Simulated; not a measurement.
System: Sr.

The calculation's input:

```
crystal:
  lattice:
    - [3.8739697598, -2.2023838638, 0.0034617551]
    - [3.8644930405, 2.1859862773, -0.0215065876]
    - [-2.6350652623, -0.0555178794, 10.8288403442]
  atoms:
    - { symbol: Sr, position: [0.0419616176, -0.0183073405, 0.5021606494] }
    - { symbol: Sr, position: [0.2198531256, 0.2278720399, 0.1574894377] }
    - { symbol: Sr, position: [0.7381875678, 0.7904329897, 0.8403499128] }
basis:
  ecutwfc: 420
kpoints:
  mp_grid: { grid: [10, 10, 4] }
hamiltonian:
  xc: pbesol
scf:
  occupations: { method: gaussian, width: 0.1 }
output:
  forces: true
  stress: true
  eigenvalues: true
  write_density: true
  write_potential: true
  elf: true
  volumetric_format: npy
```

Command:

```sh
dft run input.yaml --threads 1 --pin off --max-ram 1331MiB --backend cpu --events-out ev --progress --plain --runs-dir out
```

Below, planes, directions and counts refer to the conventional cell (a = 4.39 Å, b = 4.44 Å, c = 11.08 Å, α = 79.25°, β = 79.26°, γ = 60.63°).

Space group P1; a structure from a database of computed crystals, not necessarily the ambient phase; changed on purpose from its base cell (strained and moved within a subgroup).

Computed with DFT PBEsol, scalar-relativistic, plane waves, PAW.

**What will maps of the valence pseudo-density and electron localisation function show?**

Sr–Sr (4.43 Å): ρ at the midpoint is about 0.04 e/Å³; the ELF is about 0.35 at the midpoint (no localised pair shows between them).

**Does the calculation give a band gap?**

It has no gap at the Fermi level in this calculation.

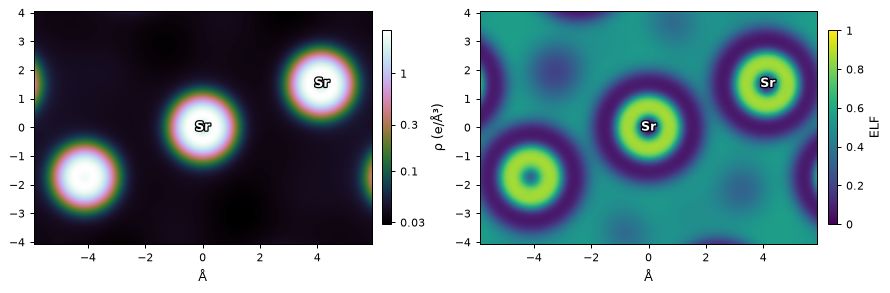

Computed valence pseudo-density and electron localisation function on the (11̄0) plane of the conventional cell, in this order. Atoms just off the plane (Sr, 0.3 Å away) can leave unmarked features too.

Cost: the PBEsol single point behind this (3 atoms in its input) needed 1.8 min of wall time on one thread (processor not recorded). The program was a development build.
